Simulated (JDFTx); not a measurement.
**Run report: Be$_{2}$C, band-structure run**

- system: Be$_{2}$C (3 atoms in the cell)
- method: Kohn-Sham DFT of a periodic cell, LDA, SG15-PBE-1.2, no spin polarisation (JDFTx 1.7.0 (patched build))

The structure derives from an entry of the Crystallography Open Database.

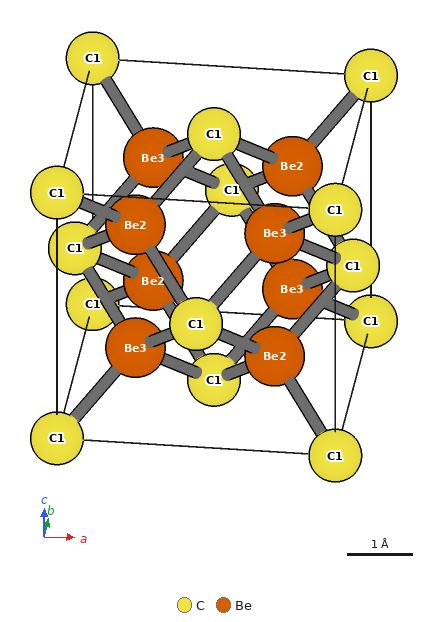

Fig. 1: The structure as given in the input (ball-and-stick view of the cell 4 times as large as that of the calculation, set on its symmetry axes, seen at an oblique angle; atoms are numbered from 1 in the order of the input). An atom can appear more than once, as a periodic image. Near neighbours in the periodic cell (some may lie outside the picture): C has 8 Be at 1.87 Å; Be has 4 C at 1.87 Å.

**Input file**
```
lattice \
    0.0000000000     4.0912570598     4.0912570598 \
    4.0912570598     0.0000000000     4.0912570598 \
    4.0912570598     4.0912570598     0.0000000000
coords-type Cartesian
ion C      0.0000000000     0.0000000000     0.0000000000 1
ion Be     6.1368855897     6.1368855897     6.1368855897 1
ion Be     2.0456285299     2.0456285299     2.0456285299 1

ion-species pseudo/C.upf
ion-species pseudo/Be.upf
elec-cutoff 50 400
elec-ex-corr lda-PW
elec-smearing Fermi 0.0018374661
elec-n-bands 11
electronic-minimize nIterations 30 energyDiffThreshold 1e-06
davidson-band-ratio 1.3
forces-output-coords Cartesian
include path.kpoints
symmetries none
fix-electron-density run.$VAR

dump-name bands.$VAR
dump End Ecomponents EigStats BandEigs Kpoints Forces
```

**File path.kpoints**
```
kpoint +0.0000000000 +0.0000000000 +0.0000000000 0.020000000000
kpoint +0.0714285714 +0.0000000000 +0.0714285714 0.020000000000
kpoint +0.1428571429 +0.0000000000 +0.1428571429 0.020000000000
kpoint +0.2142857143 +0.0000000000 +0.2142857143 0.020000000000
kpoint +0.2857142857 +0.0000000000 +0.2857142857 0.020000000000
kpoint +0.3571428571 +0.0000000000 +0.3571428571 0.020000000000
kpoint +0.4285714286 +0.0000000000 +0.4285714286 0.020000000000
kpoint +0.5000000000 +0.0000000000 +0.5000000000 0.020000000000
kpoint +0.5000000000 +0.0833333333 +0.5833333333 0.020000000000
kpoint +0.5000000000 +0.1666666667 +0.6666666667 0.020000000000
kpoint +0.5000000000 +0.2500000000 +0.7500000000 0.020000000000
kpoint +0.4375000000 +0.3125000000 +0.7500000000 0.020000000000
kpoint +0.3750000000 +0.3750000000 +0.7500000000 0.020000000000
kpoint +0.3281250000 +0.3281250000 +0.6562500000 0.020000000000
kpoint +0.2812500000 +0.2812500000 +0.5625000000 0.020000000000
kpoint +0.2343750000 +0.2343750000 +0.4687500000 0.020000000000
kpoint +0.1875000000 +0.1875000000 +0.3750000000 0.020000000000
kpoint +0.1406250000 +0.1406250000 +0.2812500000 0.020000000000
kpoint +0.0937500000 +0.0937500000 +0.1875000000 0.020000000000
kpoint +0.0468750000 +0.0468750000 +0.0937500000 0.020000000000
kpoint +0.0000000000 +0.0000000000 +0.0000000000 0.020000000000
kpoint +0.0833333333 +0.0833333333 +0.0833333333 0.020000000000
kpoint +0.1666666667 +0.1666666667 +0.1666666667 0.020000000000
kpoint +0.2500000000 +0.2500000000 +0.2500000000 0.020000000000
kpoint +0.3333333333 +0.3333333333 +0.3333333333 0.020000000000
kpoint +0.4166666667 +0.4166666667 +0.4166666667 0.020000000000
kpoint +0.5000000000 +0.5000000000 +0.5000000000 0.020000000000
kpoint +0.5250000000 +0.4500000000 +0.5250000000 0.020000000000
kpoint +0.5500000000 +0.4000000000 +0.5500000000 0.020000000000
kpoint +0.5750000000 +0.3500000000 +0.5750000000 0.020000000000
kpoint +0.6000000000 +0.3000000000 +0.6000000000 0.020000000000
kpoint +0.6250000000 +0.2500000000 +0.6250000000 0.020000000000
kpoint +0.5625000000 +0.2500000000 +0.6875000000 0.020000000000
kpoint +0.5000000000 +0.2500000000 +0.7500000000 0.020000000000
kpoint +0.5000000000 +0.2916666667 +0.7083333333 0.020000000000
kpoint +0.5000000000 +0.3333333333 +0.6666666667 0.020000000000
kpoint +0.5000000000 +0.3750000000 +0.6250000000 0.020000000000
kpoint +0.5000000000 +0.4166666667 +0.5833333333 0.020000000000
kpoint +0.5000000000 +0.4583333333 +0.5416666667 0.020000000000
kpoint +0.5000000000 +0.5000000000 +0.5000000000 0.020000000000
kpoint +0.4791666667 +0.4791666667 +0.5416666667 0.020000000000
kpoint +0.4583333333 +0.4583333333 +0.5833333333 0.020000000000
kpoint +0.4375000000 +0.4375000000 +0.6250000000 0.020000000000
kpoint +0.4166666667 +0.4166666667 +0.6666666667 0.020000000000
kpoint +0.3958333333 +0.3958333333 +0.7083333333 0.020000000000
kpoint +0.3750000000 +0.3750000000 +0.7500000000 0.020000000000
kpoint +0.6250000000 +0.2500000000 +0.6250000000 0.020000000000
kpoint +0.5833333333 +0.1666666667 +0.5833333333 0.020000000000
kpoint +0.5416666667 +0.0833333333 +0.5416666667 0.020000000000
kpoint +0.5000000000 +0.0000000000 +0.5000000000 0.020000000000
```

Command:
```bash
jdftx -c 1 -i bands.in -o bands.out
```

**Output**
```
*************** JDFTx 1.7.0 (patched build) ***************

Input parsed successfully to the following command list (including defaults):
[... the input with its defaults ...]

---------- Initializing the Grid ----------
R =
[            0      4.09126      4.09126  ]
[      4.09126            0      4.09126  ]
[      4.09126      4.09126            0  ]
unit cell volume = 136.962
G =
[   -0.76788    0.76788    0.76788  ]
[    0.76788   -0.76788    0.76788  ]
[    0.76788    0.76788   -0.76788  ]
Minimum fftbox size, Smin = [  56  56  56  ]
Chosen fftbox size, S = [  56  56  56  ]

---------- Initializing tighter grid for wavefunction operations ----------
R =
[            0      4.09126      4.09126  ]
[      4.09126            0      4.09126  ]
[      4.09126      4.09126            0  ]
unit cell volume = 136.962
G =
[   -0.76788    0.76788    0.76788  ]
[    0.76788   -0.76788    0.76788  ]
[    0.76788    0.76788   -0.76788  ]
Minimum fftbox size, Smin = [  40  40  40  ]
Chosen fftbox size, S = [  40  40  40  ]

---------- Exchange Correlation functional ----------
Initalized Slater LDA exchange.
Initalized Perdew-Wang LDA correlation.

---------- Setting up pseudopotentials ----------
Width of ionic core gaussian charges (only for fluid interactions / plotting) set to 0

Reading pseudopotential file 'pseudo/C.upf':
  'C' pseudopotential, 'PBE' functional
  WARNING: this pseudopotential is for another kind of functional than that of the calculation, 'lda-PW'.
  Generated using ONCVPSP code by D. R. Hamann
  4 valence electrons, 0 orbitals, 4 projectors, 602 radial grid points, with lMax = 1
  Core radius for overlap checks: 1.23 bohrs.

Reading pseudopotential file 'pseudo/Be.upf':
  'Be' pseudopotential, 'PBE' functional
  WARNING: this pseudopotential is for another kind of functional than that of the calculation, 'lda-PW'.
  Generated using ONCVPSP code by D. R. Hamann
  4 valence electrons, 0 orbitals, 4 projectors, 602 radial grid points, with lMax = 1
  Core radius for overlap checks: 1.95 bohrs.

Initialized 2 species with 3 total atoms.

Folded 50 k-points by 1x1x1 to 50 k-points.

---------- Setting up k-points, bands, fillings ----------
No reducable k-points.
Computing the number of bands and number of electrons
Calculating initial fillings.
nElectrons:  12.000000   nBands: 11   nStates: 50

----- Setting up reduced wavefunction bases (one per k-point) -----
average nbasis = 2311.560 , ideal nbasis = 2312.860

---------- Setting up ewald sum ----------
Optimum gaussian width for ewald sums = 1.736756 bohr.
Real space sum over 1331 unit cells with max indices [  5  5  5  ]
Reciprocal space sum over 3375 terms with max indices [  7  7  7  ]

---------- Allocating electronic variables ----------
Reading n from file 'run.n' ... done
Initializing wave functions:  (No orbitals for LCAO)  bandwidth-limited random numbers

----------- Band structure minimization -------------
Minimization will be done independently for each quantum number.

---- Minimization of quantum number:     0  [ +0.0000000 +0.0000000 +0.0000000 ]  0.040000000 ----
BandDavidson: Iter:   0  Eband: +0.188162625181023
BandDavidson: Iter:   1  Eband: -0.036056405089220  dEband: -2.242190e-01
BandDavidson: Iter:   2  Eband: -0.094423029980069  dEband: -5.836662e-02
BandDavidson: Iter:   3  Eband: -0.100382128210398  dEband: -5.959098e-03
[... 665 lines of inner loops ...]
BandDavidson: Iter:   9  Eband: -0.095505249831654  dEband: -3.338591e-06
BandDavidson: Iter:  10  Eband: -0.095505932848117  dEband: -6.830165e-07
BandDavidson: Converged (dEband<1.000000e-06)
	FillingsUpdate:  mu: +0.396126984  nElectrons: 12.000000

Dumping 'bands.eigStats' ...
	eMin: -3.256022 at state 0 ( [ +0.000000 +0.000000 +0.000000 ] spin 0 )
	HOMO: +0.375099 at state 20 ( [ +0.000000 +0.000000 +0.000000 ] spin 0 )
	mu  : +0.396127
	LUMO: +0.415013 at state 49 ( [ +0.500000 +0.000000 +0.500000 ] spin 0 )
	eMax: +0.934977 at state 49 ( [ +0.500000 +0.000000 +0.500000 ] spin 0 )
	HOMO-LUMO gap: +0.039914
	Optical gap  : +0.143817 at state 20 ( [ +0.000000 +0.000000 +0.000000 ] spin 0 )
Done!
```

**Key numbers**

- outcome: converged
- space group (tolerance 0.01 Å): Fm-3m (225)
- electrons treated: 12
- gap on the band path: 1.09 eV
- hardware: 1 thread of AMD EPYC (Zen 3), 192 GiB of memory available, shared host
- wall time: 24 s
- peak memory: 0.08 GiB

**Notes**

Notes on the run: WARNING: this pseudopotential is for another kind of functional than that of the calculation, 'lda-PW'.
